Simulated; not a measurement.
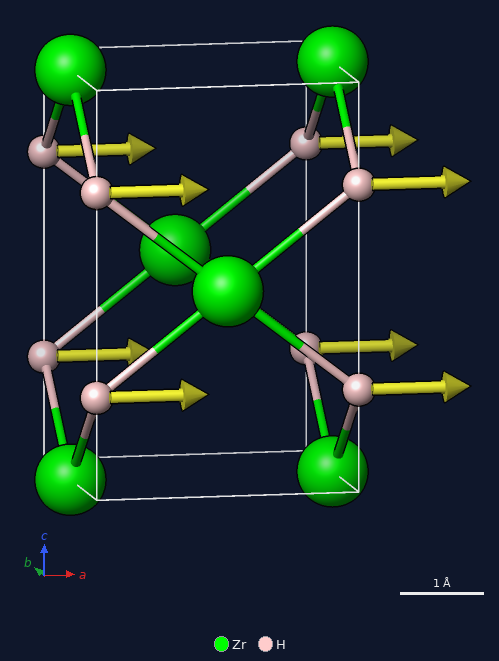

Lattice vibrations of a crystal of ZrH, at the zone centre. The optical levels lie at 140 (×2), 184, 1164 (×2), 1195, 1231 (×2), 1300 cm⁻¹. One mode is drawn. The yellow arrows give the relative displacements of the atoms. Style: ball-and-stick. Shown: the cell of the calculation, slightly off an axis.

Method: DFT PBE, scalar-relativistic, plane waves, PAW. Set-up: plane-wave cutoff 420 eV; k-point mesh 14 × 14 × 8; occupations fermi dirac; smearing width 0.15 eV; no spin polarisation.

The frequencies depend somewhat on the k-mesh and the smearing.

Question: To which level does it belong?

Answer: The level at 1164 cm⁻¹. This is the E_u mode (doubly degenerate; one member of the set is drawn), optical level 3 of 6, counted from below, infrared-active by symmetry. The Zr atoms hardly move; the H sublattice moves as a whole against them, along a; it stretches the shortest H–Zr bonds (2.05 Å); the kinetic energy is shared as H 99 %, Zr 1 %. The crystal is a metal, so free carriers screen the infrared response.

Timing: the PBE phonon run behind this took 84 s of wall time on one thread (processor not recorded). The program was a development build.
